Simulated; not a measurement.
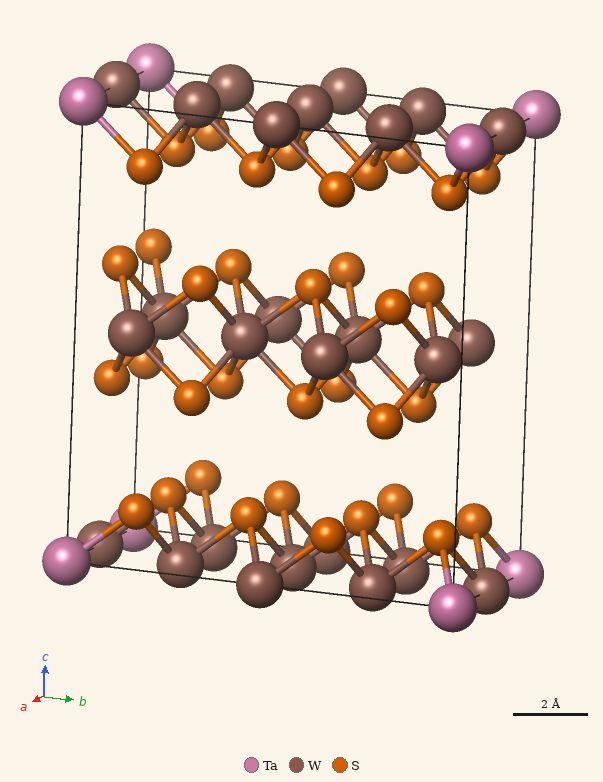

Figure 1. The structure (ball-and-stick view of the cell of the calculation, seen slightly off an axis). An atom can appear more than once, as a periodic image.

TaW15S32: single-point calculation (part 1 of 2)

System: TaW15S32 (defect cell, 48 atoms in the cell).
Method: DFT PBE, scalar-relativistic, plane waves, PAW, spin-polarised.

The structure derives from an entry of the Crystallography Open Database.

**The input**
```yaml
crystal:
  lattice:
    - [-3.158, -5.469816, -1.0e-06]
    - [9.474, -5.469816, 0.0]
    - [0.0, 1.823272, 12.326667]
  atoms:
    - { symbol: Ta, position: [0.0001016669, 0.0002690945, 0.0013439927] }
    - { symbol: W, position: [0.4999812842, -0.0005422981, 0.0012626141] }
    - { symbol: W, position: [0.2504470415, 0.2513036716, 0.0011610226] }
    - { symbol: W, position: [0.3751210707, 0.1250253152, 0.5007729523] }
    - { symbol: W, position: [0.7493634303, 0.2513373244, 0.0011865645] }
    - { symbol: W, position: [0.8749851036, 0.1250695512, 0.5007191062] }
    - { symbol: W, position: [0.5002986092, 0.500118578, 0.0010392619] }
    - { symbol: W, position: [0.6249852467, 0.3751134858, 0.5007042804] }
    - { symbol: W, position: [0.0004447769, 0.500572376, 0.0011062041] }
    - { symbol: W, position: [0.1249391971, 0.3750291078, 0.5006101354] }
    - { symbol: W, position: [0.7489007197, 0.7490139367, 0.0012066988] }
    - { symbol: W, position: [0.875019031, 0.6251356483, 0.5007231759] }
    - { symbol: W, position: [0.2508382997, 0.7490250079, 0.0011940279] }
    - { symbol: W, position: [0.374981056, 0.6251776979, 0.5006154091] }
    - { symbol: W, position: [0.1251584854, 0.8750206584, 0.5007494316] }
    - { symbol: W, position: [0.6250236243, 0.8750929984, 0.5007156941] }
    - { symbol: S, position: [0.0930236319, 0.0310963682, 0.373108988] }
    - { symbol: S, position: [0.5928960248, 0.0310566085, 0.3730615829] }
    - { symbol: S, position: [0.3429796943, 0.2810309768, 0.373132284] }
    - { symbol: S, position: [0.4679843187, 0.1562128743, 0.8744544952] }
    - { symbol: S, position: [0.8428221509, 0.2810978764, 0.3730910684] }
    - { symbol: S, position: [0.9674671317, 0.1589869148, 0.8728456982] }
    - { symbol: S, position: [0.59295793, 0.5311424428, 0.3731117141] }
    - { symbol: S, position: [0.7182554289, 0.4068088974, 0.8736069137] }
    - { symbol: S, position: [0.0928456971, 0.5311282487, 0.3730797853] }
    - { symbol: S, position: [0.2183391542, 0.4067506253, 0.8736140337] }
    - { symbol: S, position: [0.8428946983, 0.7811575019, 0.3731227403] }
    - { symbol: S, position: [0.9679051672, 0.6562047203, 0.8737795115] }
    - { symbol: S, position: [0.3429526673, 0.7811831704, 0.3729823372] }
    - { symbol: S, position: [0.4679080057, 0.6553543601, 0.8736742746] }
    - { symbol: S, position: [0.2210509603, 0.9045230028, 0.8729689539] }
    - { symbol: S, position: [0.7147361291, 0.9045029732, 0.8731017885] }
    - { symbol: S, position: [0.1571519629, 0.0524868445, 0.6285078535] }
    - { symbol: S, position: [0.6572689085, 0.0525026507, 0.6285754235] }
    - { symbol: S, position: [0.4071246725, 0.3025203301, 0.628393994] }
    - { symbol: S, position: [0.5318496918, 0.1774760899, 0.1279807718] }
    - { symbol: S, position: [0.9071526057, 0.3025357846, 0.6283167236] }
    - { symbol: S, position: [0.0322695991, 0.1806456664, 0.129710066] }
    - { symbol: S, position: [0.6570367565, 0.5525309497, 0.6283535211] }
    - { symbol: S, position: [0.7823576588, 0.4282096936, 0.1285825676] }
    - { symbol: S, position: [0.1572124654, 0.5524396117, 0.6282738671] }
    - { symbol: S, position: [0.2825899347, 0.4281536336, 0.1286120405] }
    - { symbol: S, position: [0.9072746899, 0.802509697, 0.6285466289] }
    - { symbol: S, position: [0.0318949269, 0.6774614066, 0.1285632131] }
    - { symbol: S, position: [0.4073357116, 0.8024722961, 0.6284423096] }
    - { symbol: S, position: [0.5318758232, 0.676459983, 0.1286571354] }
    - { symbol: S, position: [0.2855563111, 0.9258860239, 0.1295886174] }
    - { symbol: S, position: [0.7789958621, 0.9259098872, 0.1296283561] }
magnetization:
  spin_polarized: true
basis:
  ecutwfc: 420
  fft_grid_basis: typed
kpoints:
  mp_grid: { grid: [2, 1, 1] }
hamiltonian:
  xc: pbe
  pseudopotentials: { kind: paw }
scf:
  occupations: { method: gaussian, width: 0.05 }
  n_extra_bands: 18
output:
  forces: true
  stress: false
  eigenvalues: true
  bader: false
  write_density: false
  volumetric_format: npy
  populations: true
  band_densities:
    - { e_range: [-0.25, 0.25] }
    - { e_range: [-1.2, 0.0] }
    - { e_range: [0.0, 1.2] }
  dos:
    e_range: [-30, 8]
    de: 0.02
    method: { smearing: { sigma: 0.03, scheme: gaussian } }
    projected: { site_lists: { S: [S], Ta: [Ta], W: [W] } }
checkpoint:
  read: start.run
  write: ck
  compress: false
  write_wavefunctions: false
  write_every: 100000
```

Run as:
```bash
dft run input.yaml --threads 4 --pin off --max-ram 10240MiB --backend cpu --events-out ev --progress --plain --runs-dir out
```

**Log**
```
Warning: checkpoint.read: spin seed differs: saved c254bc34436a…, current 083a080d8c0e…; the loaded state replaces the seed-built initial guess (but the starting_ns of a DFT+U solve that opens without the state's occupation matrices), so the run may converge into the producing seed's basin, or, where the symmetry group that follows from this deck's starting moments and starting_ns does not hold the saved magnetisation, lose that magnetisation at its first build. Where atoms have moved since the state was saved, this difference can also decide whether moments are moved with them. A self-consistent run of this deck without the state starts from its starting moments and, under a DFT+U term, its starting_ns
scf.n_extra_bands = 18 over 208 filled bands (N_el = 415.0): the run solves 226 bands
Engine: dft, aarch64-unknown-linux-gnu
Pseudopotentials: kind: paw
Pseudopotential: Ta, paw, valence charge 13, recommended cutoff 420 eV (normal), Ta.paw
Pseudopotential: W, paw, valence charge 14, recommended cutoff 420 eV (normal), W.paw
Pseudopotential: S, paw, valence charge 6, recommended cutoff 420 eV (normal), S.paw
Functional definition: PBE
  parameter kappa = 0.804
  parameter beta = 0.06672455060314922
  exchange = pbe_x(kappa = kappa, mu = beta*pi^2/3)
  correlation = pbe_c(beta = beta)
Crystal: 48 atoms, lattice volume = 851.708 Å³
Basis set: ecut = 420 eV, 16669 PW (Γ), exchange–correlation on 90×150×180 points (8 copies of the dense FFT grid, shifted against one another)
Bands: 226, of which v1, the nominal top of the filled ones, is band 208 counted from 1 (207 counted from 0)
Symmetry: 1 space group operations
Space group: P1 (ITA 1), of the structure as read, at distance tolerance 9.5e-5 Å
k-points: 2
Non-local potential: Ta, projectors of the file, l = 0: 3, l = 1: 2, l = 2: 2, l = 3: 1
Non-local potential: W, projectors of the file, l = 0: 3, l = 1: 2, l = 2: 2, l = 3: 1
Non-local potential: S, projectors of the file, l = 0: 2, l = 1: 2, l = 2: 2
PAW form: soft (Blöchl's): semilocal exchange-correlation on the pseudo side does not see the compensation charge
PAW one-centre angular grid: Ta, 590 points (default); XC on 64 Gauss nodes
PAW one-centre angular grid: W, 590 points (default); XC on 64 Gauss nodes
PAW one-centre angular grid: S, 110 points (default); XC on 64 Gauss nodes
Initial density: read from a saved state, or passed on in memory by an earlier SCF of this step, an earlier step, the calling program or the single point that the run made first
Stability of the state it starts from, as read at its close in the collinear treatment: not read negative (Ritz values of 1 − χ₀K, real part plus size of imaginary part, from 0.97 to 1.1, by its mixing steps under no symmetry); its run was given moments
Initial wavefunctions: pseudopotential atomic-orbital guess
Functional: x = pbe(κ = 0.804, μ = 0.2195149727645171), c = pbe(β = 0.06672455060314922)
iter 1 solved again at ethr=9.64e-8 eV; its pass at ethr=3.10e-3 eV (dr2=4.00e-4 eV) is discarded
SCF iter   1: F=—  HF=-194609.549658 eV  |F-HF|=—  |Δ(HF+E_count)|=         —  Δρ=9.33e-7 (↑9.33e-7 ↓9.32e-7)  dr2=7.83e-8  dr2_m=3.19e-12  M=0.000 μB ∫|m|=0.000 μB  β_m=0.30  ethr=9.64e-8  ⟨swp⟩=4.0  Hψ=6826  notcnv=0
eigensolver tolerance schedule: the retry pair's looser diagonalisation over-reported the residual by 5104.67 of it (diagonalisation noise at 0.19 of the residual, at the tolerance the schedule requests for it); recorded, not acted on — ethr = c·dr2/N_el stays at c = 1.0e-1
preconditioner: auto → Resta (q_TF=auto, 2.420 Å⁻¹)  ε∞=8.7  [insulator: Δε(μ)=0.551 eV  Ē_g=7.771 eV  σ=0.050 eV  W_gap=1.00  n_scr=212 (ndim 8)  ℏωp=21.6 eV  f_vac=0.014  D(μ)=0.00/eV (n_scr^D=0)  ε∞_Penn≈8.7]
spin=Collinear: Resta preconditioning applied to the charge; magnetization (m = ρ↑ − ρ↓) channel mixes plain (no charge-response kernel on spin).
SCF iter   2: F=—  HF=-194609.549425 eV  |F-HF|=—  |Δ(HF+E_count)|=   2.33e-4  Δρ=4.93e-7 (↑4.93e-7 ↓4.93e-7)  dr2=1.36e-8  dr2_m=1.85e-12  M=0.000 μB ∫|m|=0.000 μB  β_m=0.39  ethr=1.89e-11  ⟨swp⟩=10.5  Hψ=4250  notcnv=0
SCF iter   3: F=-194609.549425 eV  HF=-194609.549425 eV  |F-HF|=6.58e-9  |Δ(HF+E_count)|=   7.68e-9  Δρ=3.28e-7 (↑3.28e-7 ↓3.28e-7)  dr2=5.36e-9  dr2_m=7.55e-13  M=0.000 μB ∫|m|=0.000 μB  ethr=3.29e-12  ⟨swp⟩=1.0  Hψ=2270  notcnv=0
SCF 1 converged in 3 iterations: F = -194609.549425 eV  dr2 = 5.36e-9
  greatest PAW one-centre occupation: 1.000 electrons in one spin orbital (limit 2), on the W atom at site 5 (counted from 0), in its partial waves of l = 0
NSCF: frozen V_eff on 2 k-points
SCF converged after 3 iterations
Magnetization: 0.0000 μB (207.5000 up, 207.5000 down)
Absolute magnetization: 0.0000 μB (∫|ρ↑−ρ↓|, with the PAW one-centre terms)
Spin contamination: 0.0000 ħ² per cell (⟨S²⟩ above its minimum at these occupations)
Per-site moments (μB) at R_I (Å): [(-3.4750259214843536e-7, 1.0039307064963099), (2.313450635547685e-7, 0.9913261990130958), (3.6710018936078254e-8, 0.9910462837271244), (-1.72053224389738e-8, 0.993134629857324), (4.54141253689343e-8, 0.9911520116107096), (-4.743874255526683e-9, 0.9932270140482596), (1.774077879631148e-7, 0.9897139033180684), (2.697962299637081e-9, 0.9929663851753483), (4.3350904386820516e-8, 0.9909303691882709), (1.0588463172983943e-8, 0.9927961400105756), (3.6709514240547265e-8, 0.9906173815805568), (8.404254684766368e-9, 0.9930386043982433), (4.8747944657627244e-8, 0.9907305332765514), (4.6807589520768064e-9, 0.9928441003431506), (-1.71230060016758e-8, 0.9931445998784222), (-2.7633993372943662e-8, 0.9928147167969735), (5.139460035155723e-9, 0.9932270140482596), (7.97118494447106e-9, 0.993134629857324), (9.835170977022584e-10, 0.9927961400105756), (-1.856236431507714e-8, 0.9910462837271244), (-9.788028258283708e-10, 0.9929663851753483), (-9.495629760930282e-9, 0.9932372216879891), (-3.9476899767683204e-10, 0.9928441003431506), (-2.996546043537343e-8, 0.9912948748689847), (-2.7442922083569992e-9, 0.9930437346974647), (-2.9716024039026213e-8, 0.9910909481996709), (4.6420054360248485e-9, 0.9928147167969735), (-1.2173982525641726e-9, 0.9909303691882709), (6.098872547753446e-9, 0.9931445998784222), (-1.0585059096294897e-8, 0.9897139033180684), (6.170106213894413e-10, 0.9918208596515649), (6.8333149285872695e-9, 0.9913261990130958), (6.064058647213039e-9, 0.9933101637443827), (8.48126753430175e-9, 0.9933998853290527), (2.572394159353493e-9, 0.9930421861230065), (-1.698950997999849e-8, 0.9911520116107096), (2.3335069456460025e-9, 0.9928112702069788), (-1.6244261342089873e-8, 0.9936721152508521), (-1.0454085692443976e-10, 0.9930386043982433), (-3.112355476262407e-8, 0.9912082957235784), (-5.115001784186451e-10, 0.9930110632254552), (-3.030006341620408e-8, 0.9912581615021651), (7.456009273436008e-9, 0.9933602030831561), (-5.079456623583749e-9, 0.9914466807479744), (6.9974609847515916e-9, 0.9929382000923748), (-1.1854964331707073e-8, 0.9900678260455098), (-8.558706985764412e-9, 0.9913754253708692), (-1.1753272134856405e-8, 0.9921762982155369)]
Free energy (F): -194609.549425 eV
Harris-Foulkes:  -194609.549425 eV  (|F-HF|=6.58e-9)
Internal energy: -194609.549425 eV  (E = F + TS)
E sigma→0 (E₀):  -194609.549425 eV
Fermi energy:    11.528077 eV
--- Per-component energies (eV) ---
  E_band       = -2952.653200
  E_kinetic    = 10596.584067
  E_local      = -27630.932327  (includes V_loc(G=0)·N_el)
  E_nonlocal   = 931.801009
  E_hartree    = 10958.781555
  E_xc         = -7354.059999
  E_vxc        = -6616.629383  (∫ρ·V_xc dr)
  E_paw        = -156045.455733  (= ΣΔE_a)
  E_vpaw       = -2151.040170  (= ΣTr[D̂ρ^β])
  E_aug_tail   = -0.000788  (compensation charges beyond the density's cutoff)
  E_ewald      = -26066.267208
  E_smearing   = -0.000000  (= −TS)
  E_closure    = 0.000000  (closes the sum)
  Σ components = -194609.549425   (vs F -194609.549425, Δ=0.00e0)
--- Forces (eV/Å), atoms counted from 1 ---
  atom   1  Ta    -0.03558988     0.02037907    -0.01157206
  atom   2  W     -0.01574380     0.00283035     0.00633701
  atom   3  W     -0.01776747     0.00640949     0.00945142
  atom   4  W      0.00144337     0.00040416     0.00204108
  atom   5  W     -0.02168626     0.00358887     0.00269596
  atom   6  W     -0.00101291     0.00247482     0.00332949
  atom   7  W      0.04904707    -0.01551492     0.00465830
  atom   8  W     -0.00164683    -0.00342417    -0.00050860
  atom   9  W      0.02524863     0.01723569    -0.00257953
  atom  10  W      0.00141565    -0.00646788     0.00499998
  atom  11  W      0.00141874     0.00806355     0.00575485
  atom  12  W      0.00176958    -0.00140636     0.00228940
  atom  13  W     -0.01231494    -0.02064371    -0.00281613
  atom  14  W     -0.00143522    -0.00233959     0.00716459
  atom  15  W     -0.00109280     0.00503962    -0.00052705
  atom  16  W     -0.00606469     0.00690042     0.00734580
  atom  17  S      0.00326195     0.00301052    -0.00160654
  atom  18  S      0.00193140    -0.00216967    -0.00008176
  atom  19  S      0.00161168    -0.00046975    -0.01425217
  atom  20  S      0.00239557    -0.00440263    -0.01323057
  atom  21  S      0.00120097     0.00136294    -0.01428736
  atom  22  S      0.02417662    -0.02501811    -0.04355543
  atom  23  S      0.00275691    -0.00099002    -0.01377100
  atom  24  S     -0.01094749     0.00269322     0.00993238
  atom  25  S      0.00335285    -0.00153199    -0.01315103
  atom  26  S      0.00067310     0.01121572     0.00464265
  atom  27  S      0.00275940    -0.00214349    -0.00697354
  atom  28  S      0.00305477    -0.00296647     0.00636764
  atom  29  S      0.00041296    -0.00653086    -0.00464440
  atom  30  S      0.00393063     0.00237438    -0.00008790
  atom  31  S     -0.00131185     0.01197785    -0.01740257
  atom  32  S      0.00386820     0.01091620    -0.03245516
  atom  33  S     -0.00649736    -0.00015248    -0.00092701
  atom  34  S     -0.00417855     0.00166645    -0.00384389
  atom  35  S     -0.00271116     0.00215548     0.00758279
  atom  36  S      0.00673426    -0.00502973     0.01930805
  atom  37  S     -0.00167113     0.00186679     0.00463512
  atom  38  S      0.02836887    -0.01819357     0.03625476
  atom  39  S      0.00037937    -0.00037968     0.00831318
  atom  40  S     -0.01014925     0.00414516     0.00301344
  atom  41  S      0.00155530    -0.00104946     0.01210495
  atom  42  S     -0.00448740     0.01091301    -0.00019655
  atom  43  S      0.00303846    -0.00023629    -0.00883653
  atom  44  S     -0.00638556    -0.00845545     0.00232757
  atom  45  S      0.00175478     0.00432488    -0.00723549
  atom  46  S     -0.00140237    -0.01233075     0.00101743
  atom  47  S     -0.00642434    -0.00407167     0.02273105
  atom  48  S     -0.00703974     0.00397299     0.02022783
  max |Σ_I F_I| component: 1.56e-5 eV/Å
--- Band table (eV) ---
```

Run time: the run behind this (48 atoms in its input, 3 SCF iterations) took 5.9 min of wall time on 4 threads of Arm Neoverse N1, with a peak memory of 4.3 GiB. The host was shared, so the time is rough. The program was a development build.
